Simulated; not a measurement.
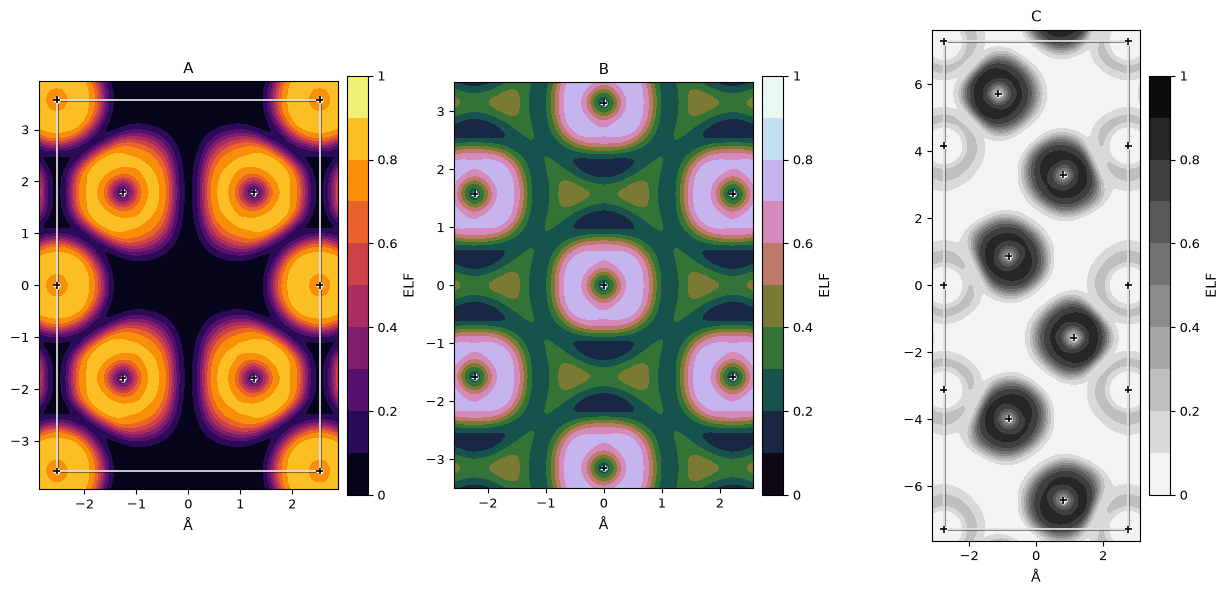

The electron localisation function of 3 systems, each on a plane through atoms (crosses mark nuclei in the plane).

The calculation used an electronic-structure code, DFT r2SCAN, scalar-relativistic, plane waves, PAW.

System 1: Mo, the (011̄) plane of the calculation cell. Space group Im-3m; a structure from a database of computed crystals, not necessarily the ambient phase; computed without spin polarisation.

System 2: In2O3, the (010) plane of the conventional cell. Space group R-3c.

```
In O
1.0
     5.50787    0.00000    0.00000
    -2.75394    4.76996    0.00000
     0.00000    0.00000   14.56026
In O
12 18
Direct
  0.66667 0.33333 0.19040
  0.33333 0.66667 0.52374
  0.00000 0.00000 0.85707
  0.33333 0.66667 0.30960
  0.00000 0.00000 0.64293
  0.66667 0.33333 0.97626
  0.00000 0.00000 0.14293
  0.66667 0.33333 0.47626
  0.33333 0.66667 0.80960
  0.33333 0.66667 0.02374
  0.00000 0.00000 0.35707
  0.66667 0.33333 0.69040
  0.96324 0.33333 0.08333
  0.62991 0.66667 0.41667
  0.29657 0.00000 0.75000
  0.66667 0.62991 0.08333
  0.33333 0.96324 0.41667
  0.00000 0.29657 0.75000
  0.37009 0.03676 0.08333
  0.03676 0.37009 0.41667
  0.70343 0.70343 0.75000
  0.70343 0.00000 0.25000
  0.37009 0.33333 0.58333
  0.03676 0.66667 0.91667
  0.00000 0.70343 0.25000
  0.66667 0.03676 0.58333
  0.33333 0.37009 0.91667
  0.29657 0.29657 0.25000
  0.96324 0.62991 0.58333
  0.62991 0.96324 0.91667
```

System 3: HfO2, the (011) plane of the conventional cell. Space group Fm-3m; a structure from a database of computed crystals, not necessarily the ambient phase; started from the database_225 prototype, which need not be the ambient phase.

### Which map belongs to which system?

Panel A is system 3, HfO2: the plane holds Hf and O. Hf–O (2.19 Å): the ELF peaks at about 0.85 in the valence shell of O, 0.6 Å from its nucleus, and drops to about 0.15 between the two atoms: no localised pair shows between them. Panel B is system 1, Mo: the plane holds Mo. Mo–Mo (2.73 Å): the ELF is about 0.30 at the midpoint (no shared electron pair shows on this line). Panel C is system 2, In2O3: the plane holds In and O. In–O (2.13 Å): the ELF peaks at about 0.80 in the valence shell of O, 0.6 Å from its nucleus, and is about 0.15 at the midpoint (no localised pair shows between them).

Run times: 3 timed runs behind this (r2SCAN cell relaxation; inputs of 3 to 10 atoms) took 7.4 to 54 s of wall time each, on 1 to 2 threads of Arm Neoverse V2 or Intel Xeon Platinum 8488C (Sapphire Rapids). Launch command of the longest: `dft run input.yaml --threads 2 --pin off --max-ram 5120MiB --backend cpu --events-out ev --progress --plain --runs-dir out`. The hosts were shared with other jobs. The program was a development build.
